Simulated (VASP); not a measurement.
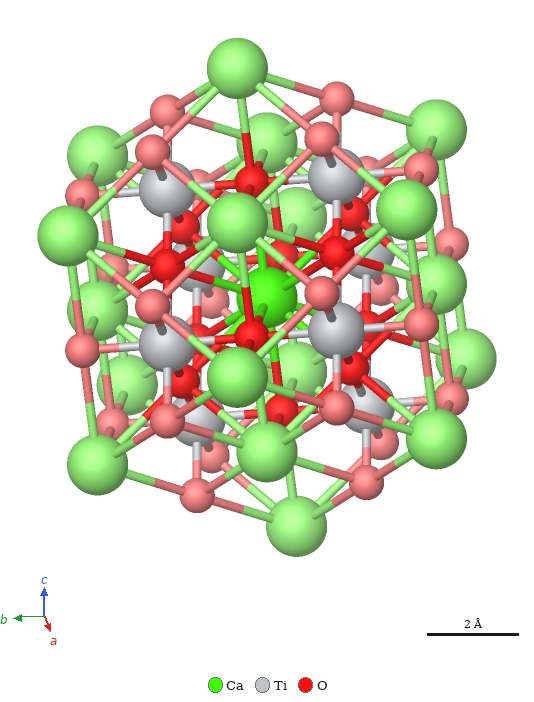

*The structure as given in the input (ball-and-stick view of the cell of the calculation, seen at an oblique angle; neighbours outside the cell are drawn fainter).*

CaTiO3: Born-charge calculation (part 1 of 2)

The run: Born-charge calculation of CaTiO3 (Pm-3m, 5 atoms in the cell). Method and program: Kohn-Sham DFT of a periodic cell, LDA, VASP PAW LDA potentials, recommended, no spin polarisation (VASP 6.6.1).

The structure derives from a Materials Project entry. The run did not end well.

INCAR
```
PREC = Accurate
ENCUT = 600
EDIFF = 1E-8
ISMEAR = 0
SIGMA = 0.02
LREAL = F
LASPH = T
NELM = 80
ALGO = Fast
ISIF = 2
LWAVE = F
LCHARG = F
GGA = CA
LEPSILON = T
IBRION = 8
NSW = 1
```

KPOINTS
```
Automatic mesh
0
Gamma
  10 10 10
```

POSCAR
```
CaTiO3
1.0
    3.8079600000      0.0000000000      0.0000000000
    0.0000000000      3.8079600000      0.0000000000
    0.0000000000      0.0000000000      3.8079600000
Ca Ti O
1 1 3
Direct
    0.5000000000      0.5000000000      0.5000000000
    0.0000000000      0.0000000000      0.0000000000
    0.0000000000      0.5000000000      0.0000000000
    0.0000000000      0.0000000000      0.5000000000
    0.5000000000      0.0000000000      0.0000000000
```

Hardware: 1 thread of Intel Xeon (Granite Rapids), 192 GiB of memory available, shared host.

Launch command:
```bash
cat potpaw_LDA.64/Ca_sv/POTCAR potpaw_LDA.64/Ti_sv/POTCAR potpaw_LDA.64/O/POTCAR > POTCAR
mpirun -np 1 vasp_std > vasp.out
```

OSZICAR
```
N       E                     dE             d eps       ncg     rms          rms(c)
DAV:   1     0.512392083253E+03    0.51239E+03   -0.22985E+04  2688   0.205E+03
DAV:   2     0.506212794283E+01   -0.50733E+03   -0.49980E+03  3104   0.555E+02
DAV:   3    -0.513280716101E+02   -0.56390E+02   -0.55598E+02  3792   0.173E+02
DAV:   4    -0.534859986475E+02   -0.21579E+01   -0.21568E+01  3976   0.338E+01
DAV:   5    -0.535324045676E+02   -0.46406E-01   -0.46401E-01  4224   0.421E+00    0.256E+01
RMM:   6    -0.439682092524E+02    0.95642E+01   -0.56218E+01  3358   0.465E+01    0.713E+00
RMM:   7    -0.440254174723E+02   -0.57208E-01   -0.51937E+00  3513   0.150E+01    0.629E+00
RMM:   8    -0.440493271816E+02   -0.23910E-01   -0.18687E+00  3292   0.881E+00    0.147E+00
RMM:   9    -0.440513785414E+02   -0.20514E-02   -0.55028E-01  3802   0.387E+00    0.853E-01
RMM:  10    -0.440862703820E+02   -0.34892E-01   -0.19904E-01  3821   0.237E+00    0.169E+00
[... 378 further cycles ...]
RMM:  15    -0.371045814439E+00   -0.12963E-06   -0.17840E-05 14730   0.630E-03    0.149E-05
RMM:  16    -0.371045848279E+00   -0.33840E-07   -0.18645E-05 14961   0.627E-03    0.896E-06
RMM:  17    -0.371045873508E+00   -0.25230E-07   -0.19637E-05 14835   0.623E-03    0.127E-05
RMM:  18    -0.371045904513E+00   -0.31004E-07   -0.17849E-05 14916   0.623E-03    0.685E-06
RMM:  19    -0.371045885060E+00    0.19452E-07   -0.18188E-05 14866   0.622E-03    0.110E-05
RMM:  20    -0.371045813830E+00    0.71230E-07   -0.20063E-05 14948   0.621E-03    0.111E-05
RMM:  21    -0.371045797386E+00    0.16444E-07   -0.16203E-05 15016   0.621E-03    0.146E-05
RMM:  22    -0.371045806865E+00   -0.94788E-08   -0.19451E-05 15024   0.621E-03    0.122E-05
RMM:  23    -0.371045804739E+00    0.21258E-08   -0.19814E-05 15025   0.621E-03    0.141E-05
RMM:  24    -0.371045804904E+00   -0.16540E-09   -0.20464E-05 15125   0.622E-03    0.137E-05
 Linear response finished
```

Parts of OUTCAR
```
PREC = Accurate
   ENCUT = 600
   EDIFF = 1E-8
   ISMEAR = 0
   LREAL = F
   LASPH = T
   NELM = 80
   ISIF = 2
   GGA = CA
   LEPSILON = T
   IBRION = 8
   NSW = 1

 ion  position               nearest neighbor table
   1  0.500  0.500  0.500-
   2  0.000  0.000  0.000-   3 1.90   4 1.90   5 1.90   4 1.90   3 1.90   5 1.90
   3  0.000  0.500  0.000-   2 1.90   2 1.90
   4  0.000  0.000  0.500-   2 1.90   2 1.90
   5  0.500  0.000  0.000-   2 1.90   2 1.90

  LATTYP: Found a simple cubic cell.
 ALAT       =     3.8079600000

  Lattice vectors:

 A1 = (   3.8079600000,   0.0000000000,   0.0000000000)
 A2 = (   0.0000000000,   3.8079600000,   0.0000000000)
 A3 = (   0.0000000000,   0.0000000000,   3.8079600000)

Analysis of symmetry for initial positions (statically):
=====================================================================
 Subroutine PRICEL returns:
 Original cell was already a primitive cell.

 Routine SETGRP: Setting up the symmetry group for a
 simple cubic supercell.

 Subroutine GETGRP returns: Found 48 space group operations
 (whereof 48 operations were pure point group operations)
 out of a pool of 48 trial point group operations.

The static configuration has the point symmetry O_h .

Analysis of symmetry for dynamics (positions and initial velocities):
=====================================================================
 Subroutine PRICEL returns:
 Original cell was already a primitive cell.

 Routine SETGRP: Setting up the symmetry group for a
 simple cubic supercell.

 Subroutine GETGRP returns: Found 48 space group operations
 (whereof 48 operations were pure point group operations)
 out of a pool of 48 trial point group operations.

The dynamic configuration has the point symmetry O_h .

 Subroutine INISYM returns: Found 48 space group operations
 (whereof 48 operations are pure point group operations),
 and found     1 'primitive' translations

----------------------------------------------------------------------------------------

                                     Primitive cell

  volume of cell :      55.2176

  direct lattice vectors                    reciprocal lattice vectors
     3.807960000  0.000000000  0.000000000     0.262607801  0.000000000  0.000000000
     0.000000000  3.807960000  0.000000000     0.000000000  0.262607801  0.000000000
     0.000000000  0.000000000  3.807960000     0.000000000  0.000000000  0.262607801

  length of vectors
     3.807960000  3.807960000  3.807960000     0.262607801  0.262607801  0.262607801

  position of ions in fractional coordinates (direct lattice)
     0.500000000  0.500000000  0.500000000
     0.000000000  0.000000000  0.000000000
     0.000000000  0.500000000  0.000000000
     0.000000000  0.000000000  0.500000000
     0.500000000  0.000000000  0.000000000

  ion indices of the primitive-cell ions
   primitive index   ion index
                 1           1
                 2           2
                 3           3
                 4           4
                 5           5

----------------------------------------------------------------------------------------

 KPOINTS: Automatic mesh

Automatic generation of k-mesh.
 Grid dimensions read from file:
 generate k-points for:   10   10   10

 Generating k-lattice:

  Cartesian coordinates                     Fractional coordinates (reciprocal lattice)
     0.026260780  0.000000000  0.000000000     0.100000000  0.000000000  0.000000000
     0.000000000  0.026260780  0.000000000     0.000000000  0.100000000  0.000000000
     0.000000000  0.000000000  0.026260780     0.000000000  0.000000000  0.100000000

  Length of vectors
     0.026260780  0.026260780  0.026260780

  Shift w.r.t. Gamma in fractional coordinates (k-lattice)
     0.000000000  0.000000000  0.000000000

 Subroutine IBZKPT returns following result:
 ===========================================

 Found     56 irreducible k-points:

 Following reciprocal coordinates:
            Coordinates               Weight
  0.000000  0.000000  0.000000      1.000000
  0.100000  0.000000  0.000000      6.000000
  0.200000  0.000000  0.000000      6.000000
  0.300000  0.000000  0.000000      6.000000
  0.400000  0.000000  0.000000      6.000000
  0.500000  0.000000  0.000000      3.000000
  0.100000  0.100000  0.000000     12.000000
  0.200000  0.100000  0.000000     24.000000
  0.300000  0.100000  0.000000     24.000000
  0.400000  0.100000  0.000000     24.000000
  0.500000  0.100000  0.000000     12.000000
  0.200000  0.200000  0.000000     12.000000
  0.300000  0.200000  0.000000     24.000000
  0.400000  0.200000  0.000000     24.000000
  0.500000  0.200000  0.000000     12.000000
  0.300000  0.300000  0.000000     12.000000
  0.400000  0.300000  0.000000     24.000000
  0.500000  0.300000  0.000000     12.000000
  0.400000  0.400000  0.000000     12.000000
  0.500000  0.400000  0.000000     12.000000
  0.500000  0.500000  0.000000      3.000000
  0.100000  0.100000  0.100000      8.000000
  0.200000  0.100000  0.100000     24.000000
  0.300000  0.100000  0.100000     24.000000
 [... further k-points ...]
   k-points           NKPTS =     56   k-points in BZ     NKDIM =     56   number of bands    NBANDS=     24
   number of dos      NEDOS =    301   number of ions     NIONS =      5
   total plane-waves  NPLWV =  27000
   dimension x,y,z NGX =    30 NGY =   30 NGZ =   30
   dimension x,y,z NGXF=    60 NGYF=   60 NGZF=   60
   ions per type =               1   1   3
   NGX,Y,Z   is equivalent  to a cutoff of  13.10, 13.10, 13.10 a.u.
   NGXF,Y,Z  is equivalent  to a cutoff of  26.19, 26.19, 26.19 a.u.
 SYSTEM =  unknown system
   PREC   = accura    normal or accurate (medium, high low for compatibility)
   ISTART =      0    job   : 0-new  1-cont  2-samecut
   ICHARG =      2    charge: 1-file 2-atom 10-const
   ISPIN  =      1    spin polarized calculation?
   LNONCOLLINEAR =      F non collinear calculations
   LSORBIT =      F    spin-orbit coupling
   LASPH  =      T    aspherical Exc in radial PAW
   ENCUT  =  600.0 eV  44.10 Ry    6.64 a.u.   7.61  7.61  7.61*2*pi/ulx,y,z
   NELM   =     80;   NELMIN=  2; NELMDL= -5     # of ELM steps
   EDIFF  = 0.1E-07   stopping-criterion for ELM
   LREAL  =      F    real-space projection
   EDIFFG = 0.1E-06   stopping-criterion for IOM
   NSW    =      1    number of steps for IOM
   IBRION =      8    ionic relax: 0-MD 1-quasi-New 2-CG
   NFREE  =      0    steps in history (QN), initial steepest desc. (CG)
   ISIF   =      2    stress and relaxation
   ISYM   =      2    0-nonsym 1-usesym 2-fastsym
   POTIM  = 0.5000    time-step for ionic-motion
   TEBEG  =    0.0;   TEEND  =   0.0 temperature during run
   PSTRESS=    0.0 pullay stress
   NELECT =      40.0000    total number of electrons
   NUPDOWN=      -1.0000    fix difference up-down
   EMIN   =  10.00;   EMAX   =-10.00  energy-range for DOS
   EFERMI =   0.00;   METHOD = LEGACY
   ISMEAR =     0;   SIGMA  =   0.02  broadening in eV -4-tet -1-fermi 0-gaus
   EFERMI_NEDOS =   21; number of points for ismear=-14 and -15
   IALGO  =     68    algorithm
   IMIX   =      4    mixing-type and parameters
     AMIX     =   0.40;   BMIX     =  1.00
     AMIX_MAG =   1.60;   BMIX_MAG =  1.00
  volume/ion in A,a.u.               =      11.04        74.53
  Fermi-wavevector in a.u.,A,eV,Ry     =   1.470288  2.778442 29.412356  2.161747
  Thomas-Fermi vector in A             =   2.585563
   LORBIT       =      0    0 simple, 1 ext, 2 COOP (PROOUT), +10 PAW based schemes
   GGA     = CA    functional components
   LHFCALC =     F    Hartree Fock is set to
   AEXX    =    0.0000 exact exchange contribution
   IVDW    =     0    specifies the selected vdW correction
   LEPSILON=     T    determine dielectric tensor
   LRPA    =     F    only Hartree local field effects (RPA)
 non-spin polarized calculation
 RMM-DIIS sequential band-by-band and
 Gauss-broadening in eV      SIGMA  =   0.02
  energy-cutoff  :      600.00
  volume of cell :       55.22
 maximum number of plane-waves:      1863
   NGX = 15   NGY = 15   NGZ = 15

--------------------------------------- Ionic step        1  -------------------------------------------

 number of electron      40.0000026 magnetization

 E-fermi :   4.5963     XC(G=0): -11.9324     alpha+bet :-14.4461

 val. band max:        4.5178421631   @ k =   0.5000   0.5000   0.5000
 cond. band min:       6.3612941352   @ k =   0.0000   0.0000   0.0000
 fundamental gap:      1.8434519721
 Fermi energy:         4.5962980339

 k-point     1 :       0.0000    0.0000    0.0000
  band No.  band energies     occupation
      1     -50.9881      2.00000
      2     -34.0858      2.00000
      3     -27.6914      2.00000
      4     -27.6914      2.00000
      5     -27.6914      2.00000
      6     -15.3548      2.00000
      7     -15.3548      2.00000
      8     -15.3548      2.00000
      9     -13.0090      2.00000
     10     -11.8330      2.00000
     11     -11.8330      2.00000
     12       1.3240      2.00000
     13       1.3240      2.00000
     14       1.3240      2.00000
     15       3.2304      2.00000
     16       3.2304      2.00000
     17       3.2304      2.00000
     18       4.0842      2.00000
     19       4.0842      2.00000
     20       4.0842      2.00000
     21       6.3613      0.00000
     22       6.3613      0.00000
     23       6.3613      0.00000
     24       9.0861      0.00000

 k-point     2 :       0.1000    0.0000    0.0000
  band No.  band energies     occupation
      1     -50.9879      2.00000
      2     -34.0851      2.00000
      3     -27.7012      2.00000
      4     -27.6909      2.00000
      5     -27.6909      2.00000
      6     -15.3925      2.00000
      7     -15.3534      2.00000
      8     -15.3534      2.00000
      9     -12.9321      2.00000
     10     -11.8283      2.00000
     11     -11.7925      2.00000
     12       1.2001      2.00000
     13       1.3239      2.00000
     14       1.3239      2.00000
     15       3.0750      2.00000
     16       3.0750      2.00000
     17       3.1287      2.00000
     18       3.7181      2.00000
     19       4.0160      2.00000
     20       4.0160      2.00000
     21       6.3815      0.00000
     22       6.6349      0.00000
     23       6.6349      0.00000
     24       9.2584      0.00000

 k-point     3 :       0.2000    0.0000    0.0000
  band No.  band energies     occupation
      1     -50.9872      2.00000
      2     -34.0830      2.00000
      3     -27.7269      2.00000
      4     -27.6898      2.00000
      5     -27.6898      2.00000
      6     -15.4851      2.00000
      7     -15.3498      2.00000
      8     -15.3498      2.00000
      9     -12.7327      2.00000
     10     -11.8159      2.00000
     11     -11.6852      2.00000
     12       0.8657      2.00000
     13       1.3307      2.00000
     14       1.3307      2.00000
     15       2.6973      2.00000
     16       2.6973      2.00000
     17       2.8826      2.00000
     18       2.9431      2.00000
     19       3.9130      2.00000
     20       3.9130      2.00000
     21       6.4357      0.00000
     22       7.2494      0.00000
     23       7.2499      0.00000
     24       9.6689      0.00000

 k-point     4 :       0.3000    0.0000    0.0000
  band No.  band energies     occupation
      1     -50.9865      2.00000
      2     -34.0805      2.00000
      3     -27.7583      2.00000
      4     -27.6883      2.00000
      5     -27.6883      2.00000
      6     -15.5899      2.00000
      7     -15.3453      2.00000
      8     -15.3453      2.00000
      9     -12.4886      2.00000
     10     -11.8005      2.00000
     11     -11.5471      2.00000
     12       0.4195      2.00000
     13       1.3634      2.00000
     14       1.3634      2.00000
     15       2.2129      2.00000
     16       2.2738      2.00000
     17       2.2738      2.00000
     18       2.6100      2.00000
     19       3.8374      2.00000
     20       3.8374      2.00000
     21       6.5055      0.00000
     22       7.9128      0.00000
     23       7.9701      0.00000
     24      10.1446      0.00000

 k-point     5 :       0.4000    0.0000    0.0000
  band No.  band energies     occupation
      1     -50.9858      2.00000
      2     -34.0784      2.00000
      3     -27.7834      2.00000
      4     -27.6872      2.00000
      5     -27.6872      2.00000
      6     -15.6687      2.00000
      7     -15.3417      2.00000
      8     -15.3417      2.00000
      9     -12.2936      2.00000
     10     -11.7880      2.00000
     11     -11.4273      2.00000
     12       0.0215      2.00000
     13       1.4450      2.00000
     14       1.4450      2.00000
     15       1.7507      2.00000
     16       1.9158      2.00000
     17       1.9158      2.00000
     18       2.4090      2.00000
     19       3.7908      2.00000
     20       3.7908      2.00000
     21       6.5646      0.00000
     22       8.4163      0.00000
     23       9.0117      0.00000
     24      10.5458      0.00000

 [... the levels of 18 k-points are left out ...]

 k-point    24 :       0.3000    0.1000    0.1000
  band No.  band energies     occupation
      1     -50.9860      2.00000
      2     -34.0787      2.00000
      3     -27.7577      2.00000
      4     -27.6980      2.00000
      5     -27.6978      2.00000
      6     -15.5707      2.00000
      7     -15.3717      2.00000
      8     -15.3593      2.00000
      9     -12.3894      2.00000
     10     -11.7504      2.00000
     11     -11.5187      2.00000
     12       0.3614      2.00000
     13       1.0851      2.00000
     14       1.2534      2.00000
     15       1.7229      2.00000
     16       1.8420      2.00000
     17       2.7175      2.00000
     18       3.1515      2.00000
     19       3.3342      2.00000
     20       3.5823      2.00000
     21       6.9406      0.00000
     22       7.9297      0.00000
     23       7.9335      0.00000
     24      10.3468      0.00000

 [... further k-points ...]

------------------------ aborting loop EDIFF was not reached (unconverged)  ----------------------------

  FORCE on cell =-STRESS in cart. coord.  units (eV):
  Direction    XX          YY          ZZ          XY          YZ          ZX
  --------------------------------------------------------------------------------------
  -------------------------------------------------------------------------------------
  Total       -0.1425588     -0.1425588     -0.1425588     -0.0000000      0.0000000     -0.0000000
  in kB       -4.1364480     -4.1364480     -4.1364480     -0.0000000      0.0000000     -0.0000000
  external PRESSURE =      -4.1364480 kB  Pullay stress =       0.0000000 kB

 VOLUME and BASIS-vectors are now :
 -----------------------------------------------------------------------------
  energy-cutoff  :      600.00
  volume of cell :       55.22
      direct lattice vectors                 reciprocal lattice vectors
     3.807960000  0.000000000  0.000000000     0.262607801  0.000000000  0.000000000
     0.000000000  3.807960000  0.000000000     0.000000000  0.262607801  0.000000000
     0.000000000  0.000000000  3.807960000     0.000000000  0.000000000  0.262607801

 POSITION                                       TOTAL-FORCE (eV/Angst)
```

The VASP run behind this (5 atoms in its input) lasted 43 min of wall time on one MPI rank of Intel Xeon 6975P-C (Granite Rapids). The machine was shared with other jobs.
